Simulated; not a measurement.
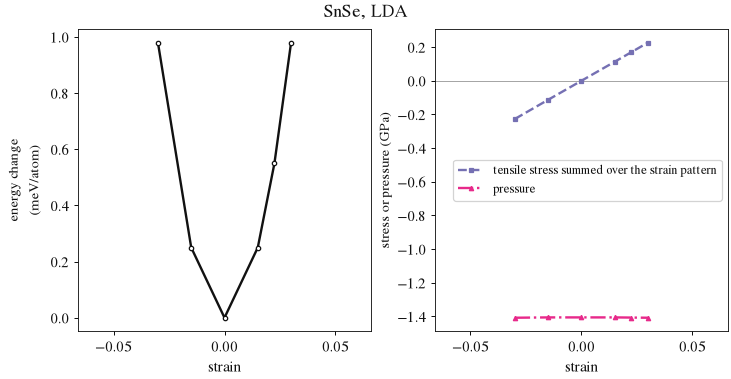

The picture above shows the energy change, tensile stress summed over the strain pattern and pressure against strain for SnSe, space group P4/nmm (No. 129).

Structure:
```xyz
4
Lattice="4.2853 0.0000 0.0000 0.0000 4.2853 0.0000 0.0000 0.0000 10.9907" Properties=species:S:1:pos:R:3 pbc="T T T"
Sn    2.1427    0.0000    4.0911
Sn    0.0000    2.1427    6.8996
Se    2.1427    0.0000    6.7707
Se    0.0000    2.1427    4.2200
```

Calculation: homogeneous strain of a crystal along one Voigt pattern with engineering shear, fractional coordinates fixed, by plane-wave density functional theory with PAW datasets, free energies less that of the undisturbed cell, pressure positive in compression; scalar-relativistic. Level: LDA, no spin polarisation.

- wave cutoff: 420 eV
- k mesh: 6×6×4
- occupations: Gaussian
- smearing width: 0.05 eV
- k shift: (0, 0, 0) (mesh steps)
- start: as given
- strain pattern: (0, 0, 0, 1, 0, 0) (xx yy zz yz xz xy with engineering shear)

The points at strain −0.045, −0.015, 0.03 and 0.06 follow from computed ones by symmetry.

The points at strain −0.0600, −0.0450, 0.0375, 0.0450, 0.0525 and 0.0600 are left out of the plot. What values does the calculation give there?

```tsv
strain	energy change (meV/atom)	tensile stress summed over the strain pattern (GPa)	pressure (GPa)
-0.0600	3.95	-0.455	-1.412
-0.0450	2.22	-0.341	-1.410
0.0375	1.54	0.284	-1.409
0.0450	2.22	0.341	-1.410
0.0525	3.02	0.398	-1.411
0.0600	3.95	0.455	-1.412
```

Limits of the calculation: reference crystal is not relaxed.

Cost: 8 of the runs behind this (LDA single point; inputs of 4 atoms) took 10 to 12 s of wall time each (median 11 s), on one thread of Intel Xeon Platinum 8488C (Sapphire Rapids), where recorded. Launch command of the longest: `dft run input.yaml --threads 1 --pin off --max-ram 1228MiB --backend cpu --events-out ev --progress --plain --runs-dir out`. Some hosts were shared with other jobs. The program was a development build.
